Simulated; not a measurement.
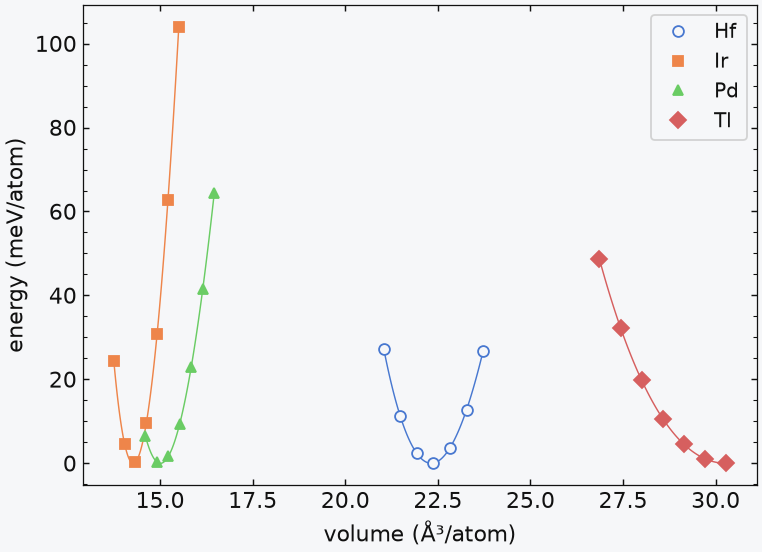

The picture above shows the energy against volume, with one curve for each element, for Hf, Ir, Pd and Tl (all in space group P6_3/mmc (No. 194)).

Calculation: all-electron LAPW DFT, no spin polarisation; energies at scaled volumes of the given cell, shape and fractions fixed, counted from the fit's minimum, third-order Birch-Murnaghan fit. Level: r2SCAN.

| setting | value |
| --- | --- |
| occupations | Fermi–Dirac |
| smearing width | 0.05 eV |
| potentials | all electron LAPW, scalar relativistic |

Settings that differ: Hf: k mesh 10×10×5; Ir: k mesh 11×11×6; Pd: k mesh 11×11×6; Tl: k mesh 9×9×5.

Give the values behind the plot as a table.

Hf:
```
volume (Å³/atom)  energy (meV/atom)
           21.04              27.30
           21.49              11.20
           21.93               2.34
           22.38               0.07
           22.83               3.73
           23.28              12.79
           23.72              26.83
```

Ir:
```
volume (Å³/atom)  energy (meV/atom)
           13.75                 24
           14.04                  5
           14.33                  0
           14.63                 10
           14.92                 31
           15.21                 63
           15.50                104
```

Pd:
```
volume (Å³/atom)  energy (meV/atom)
           14.60               6.62
           14.91               0.36
           15.22               1.63
           15.53               9.47
           15.84              23.04
           16.15              41.59
           16.46              64.49
```

Tl:
```
volume (Å³/atom)  energy (meV/atom)
           26.86              48.74
           27.43              32.33
           28.00              19.77
           28.57              10.62
           29.15               4.49
           29.72               1.05
           30.29               0.00
```

Keep in mind: the fit and the printed pressures may not fully agree, or the minimum may lie near the end of the range (Tl); spin-orbit coupling left out, heavy elements (Tl); the atomic fractions, and in a volume scan the shape, are frozen while scaling, which makes layered, chain and framework solids too stiff.

Cost: 4 timed runs behind this (r2SCAN equation of state; inputs of 2 atoms) took 2 to 4.6 min of wall time each, on one thread of Arm Neoverse V1 or Intel Xeon at 2.7 GHz. The hosts were shared, and the program was a development build.
